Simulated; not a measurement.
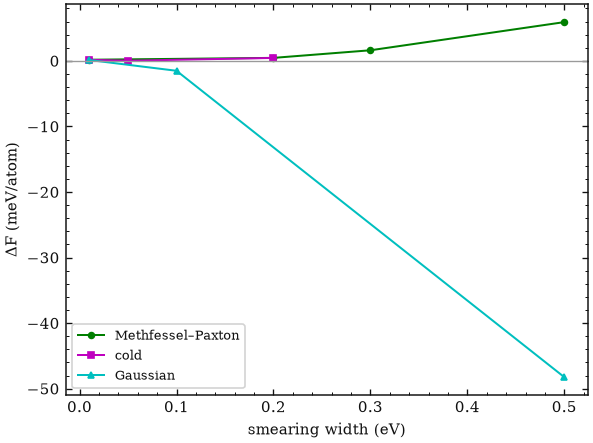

Free energy against smearing width for several smearing schemes.
System: ScCu (Pm-3m, 2 atoms in the cell).
Method: DFT PBE, scalar-relativistic, plane waves, PAW; cutoff 420 eV, 14×14×14 k-mesh.
ΔF is counted from the tetrahedron result.

Q: How far does each scheme shift the free energy at its largest width?

A: Methfessel–Paxton smearing: 5.9 meV/atom at 0.5 eV. Cold smearing: within 1 meV/atom of zero at 0.2 eV. Gaussian smearing: −48 meV/atom at 0.5 eV. Plain smearing lowers the free energy by a term of second order in the width; Methfessel–Paxton and cold smearing are built to cancel that term.

Run times: 11 timed runs behind this (PBE single point; inputs of 2 atoms) took 1.5 to 1.8 s of wall time each (median 1.6 s), on 2 threads (processor not recorded). The program was a development build.
